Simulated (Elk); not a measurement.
Take the following structure.

```
CELL_PARAMETERS angstrom
2.97100 0.00000 0.00000
0.00000 2.97100 0.00000
0.00000 0.00000 3.82500
ATOMIC_POSITIONS crystal
Hg 0.00000 0.00000 0.00000
Pt 0.50000 0.50000 0.50000
```

**What crystal do these data define?**

It has the composition HgPt. The atoms follow space group P4/mmm (No. 123); the Bravais lattice is primitive tetragonal. Among the common structure types it is CuAu (L1₀) type. One cell contains 1 Hg, 1 Pt, 2 atoms in all. Hg bonds to eight Pt and four Hg in a cuboctahedral arrangement (2.84 Å to Pt, 2.97 Å to Hg). The coordination shell of Pt holds eight Hg and four Pt in a cuboctahedral arrangement (2.84 Å to Hg, 2.97 Å to Pt). The bonds build a three-dimensional framework.

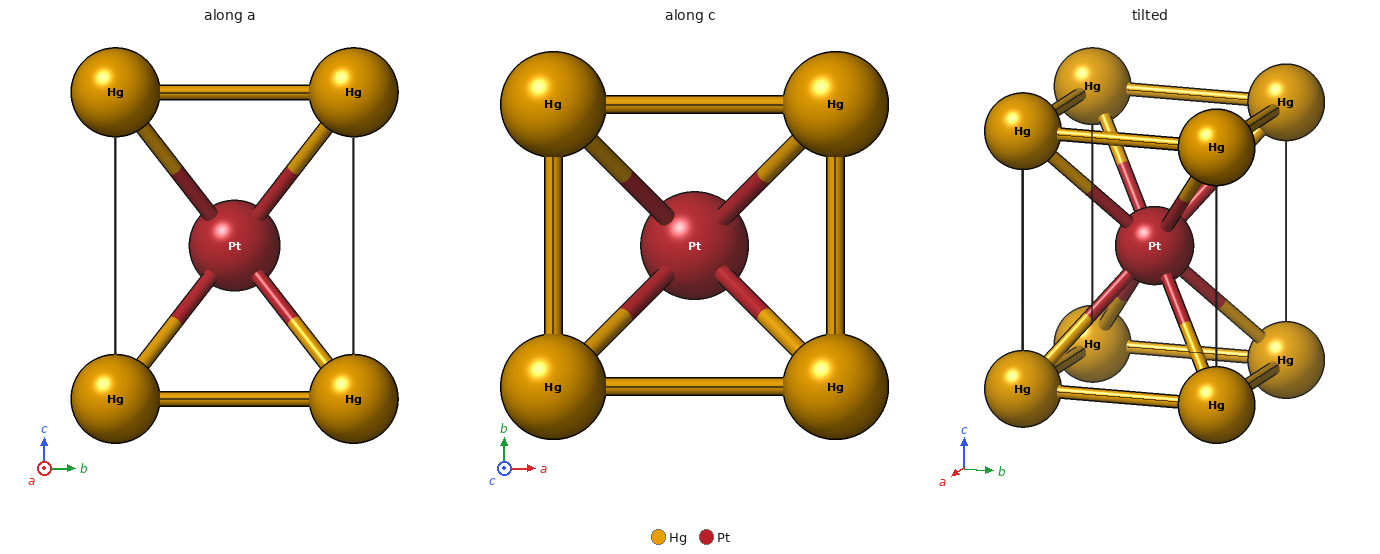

This ball-and-stick model is shown along the a axis, along the c axis and slightly off an axis. The conventional unit cell is drawn as a box. Colours: mercury orange, platinum red.

The starting point was a structure as deposited in the Crystallography Open Database. Earlier steps of the study may have refined or changed the cell and positions. A calculation with Elk used it as input.

Cost: the Elk run behind this (2 atoms in its input) took 1.9 min (wall time) on one thread of Arm Neoverse N1. The command was `OMP_NUM_THREADS=1 elk`. The host was shared, so the time is rough.
